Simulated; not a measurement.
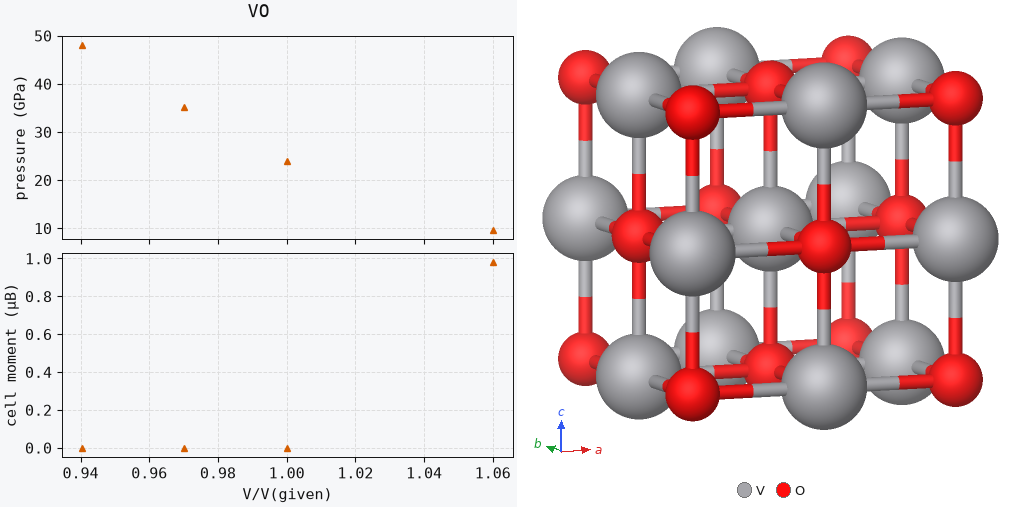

The picture above shows the pressure and cell moment against V/V(given) for VO, space group Fm-3m (No. 225). The conventional cell is drawn beside the plot.

Structure:
```yaml
crystal:
  lattice:
    - [0.00000, 2.03550, 2.03550]
    - [2.03550, 0.00000, 2.03550]
    - [2.03550, 2.03550, 0.00000]
  atoms:
    - { symbol: V, position: [0.50000, 0.50000, 0.50000] }
    - { symbol: O, position: [0.00000, 0.00000, 0.00000] }
```

Calculation: periodic Kohn-Sham DFT of a crystal at fixed atoms, scaled to the stated factor times the given cell; pressure positive in compression. Level: PBE, collinear spin.

| setting | value |
| --- | --- |
| method | frozen-core PAW |
| relativity | scalar |
| k mesh | 14×14×14 |
| occupations | Fermi–Dirac |
| smearing width | 0.05 eV |
| wave cutoff | 420 eV |
| PAW set | soft_2 |

V(given) is 8.43 Å³/atom.

The point at V/V(given) 1.030 is left out of the plot. What does the calculation give there?

| V/V(given) | pressure (GPa) | cell moment (μB) |
| --- | --- | --- |
| 1.030 | 14.5 | 0.000 |

Keep in mind: semilocal functional can close the gap of open d or f salts; the volumes run don't bracket the minimum of the energy, so any equilibrium value is extrapolated.

Run times: 5 timed runs behind this (inputs of 2 atoms) needed 7 to 30 s of wall time each (median 8 s), on one thread (processor not recorded). The program was a development build.
